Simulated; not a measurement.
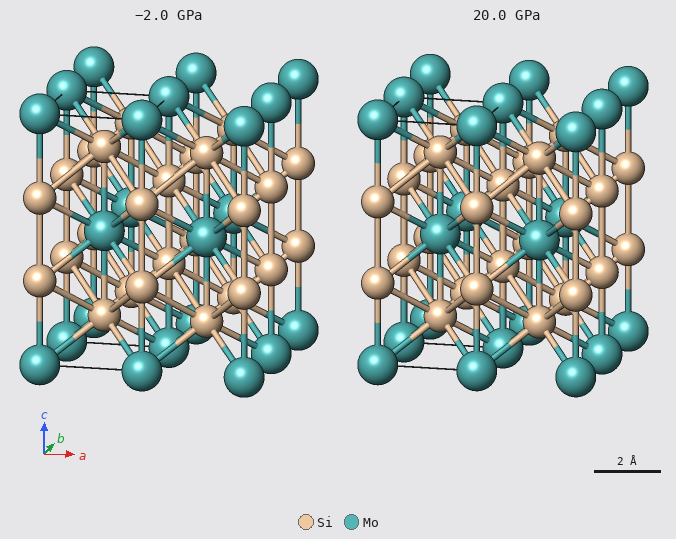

A crystal of Si2Mo (set up in I4/mmm), relaxed (cell and atoms) at several target pressures. The picture shows the first and the last member. The picture is a ball-and-stick view of the conventional cell (2 times the calculation's cell), repeated 2 × 2 × 1 with one cell outlined, seen slightly off an axis. Lengths and directions refer to the drawn axes.

Computed with an electronic-structure code: DFT r2SCAN, scalar-relativistic, plane waves, PAW. Set-up: plane-wave cutoff 500 eV; k-point mesh 18 × 18 × 18; occupations gaussian; smearing width 0.1 eV; no spin polarisation; cell and atoms relaxed; force threshold 0.008 eV/Å.

```csv
pressure (GPa),volume (Å³/atom),a (Å),c (Å)
−2.0,13.485,3.213,7.839
0.0,13.358,3.202,7.819
2.0,13.238,3.191,7.800
5.0,?,?,?
10.0,12.811,3.154,7.729
20.0,12.362,3.113,7.652
```

### Estimate the missing row from the others, and compare with the calculation.

Murnaghan's form V = V₀(1 + B′P/B₀)^(−1/B′), with V₀ = 13.358 Å³ from the row at zero pressure, fits the other rows with B₀ = 218 GPa and B′ = 4.24 (largest miss 0.001 Å³). At 5.0 GPa it gives 13.358 × (1 + 4.24 × 5.0/218)^(−1/4.24) = 13.069 Å³ per atom. The calculation gives 13.069 Å³/atom (a = 3.177 Å, c = 7.771 Å). The estimate is right to the digits shown. From the first member to the last: Si–Si 2.637 → 2.550 Å, Mo–Si 2.630 → 2.557 Å, Mo–Si 2.612 → 2.541 Å.

The whole series:

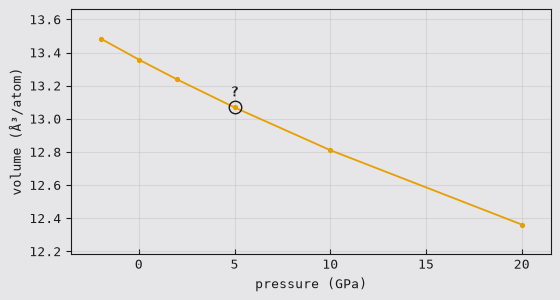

Whether another phase lies lower wasn't checked.

Timing: 6 of the runs behind this (inputs of 3 atoms) took 2.5 to 5.4 min of wall time each (median 5.1 min), on one thread of Intel Xeon Platinum 8488C (Sapphire Rapids) or Intel Xeon at 2.5 GHz (Skylake/Cascade Lake). Among them: r2SCAN cell relaxation, 2.5 min. Launch command: `dft run input.yaml --threads 1 --pin off --max-ram 2560MiB --backend cpu --events-out ev --progress --plain --runs-dir out`. The hosts were shared with other jobs. The program was a development build.
